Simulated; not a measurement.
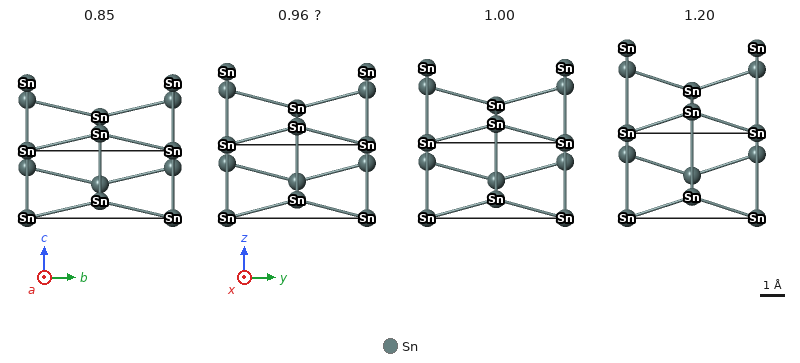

A scan of crystalline Sn (I4_1/amd): the ratio of the cell's length along z to its lengths across, counted as 1 for the reference, is changed at fixed volume (a c/a path), with the atoms kept at their fractional coordinates. x, y and z are the Cartesian axes of the input. The picture is a ball-and-stick view of the conventional cell (2 times the calculation's cell), repeated 1 × 1 × 2 with one cell outlined, seen along the a axis. Lengths and directions refer to the drawn axes.

Theory: DFT PBE, scalar-relativistic, plane waves, PAW. (plane-wave cutoff 420 eV; k-point mesh 24 × 24 × 24; occupations gaussian; smearing width 0.15 eV; no spin polarisation). Energies (free energies at the smearing named) are counted from the relaxed crystal.

```
axial ratio over its reference value  E − E(ref) (meV/atom)
                                0.85                  102.0
                                0.92                   20.8
                                0.96                      ?
                                1.00                    0.0
                                1.05                    9.0
                                1.10                   28.6
                                1.20                   85.9
```

Estimate the missing energy from the other rows, and compare with the calculation.

A straight line between the two neighbours gives 10.4 meV/atom. A cubic through the four nearest rows (0.85, 0.92, 1.00, 1.05) gives, with Lagrange weights, (−0.0686)(102.0) + (0.5440)(20.8) + (0.6600)(0.0) + (−0.1354)(9.0) = 3.1 meV/atom. The calculation gives 3.4 meV/atom, so the cubic is 0.3 meV/atom too low and the straight line 7.0 meV/atom too high, as the curve bends upwards here.

The whole profile:

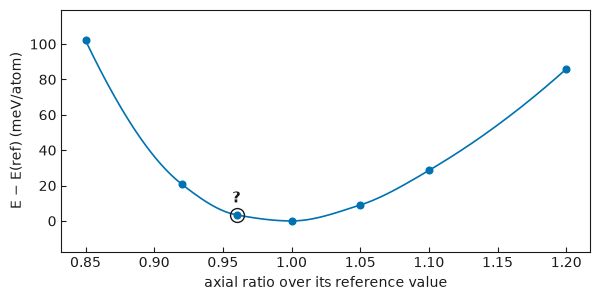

Time and hardware: 7 of the runs behind this (PBE single point; inputs of 2 atoms) took 53 to 81 s of wall time each (median 64 s), on one thread of Intel Xeon Platinum 8259CL (Skylake/Cascade Lake). Launch command: `dft run input.yaml --threads 1 --pin off --max-ram 2560MiB --backend cpu --events-out ev --progress --plain --runs-dir out`. The hosts were shared with other jobs. The program was a development build.
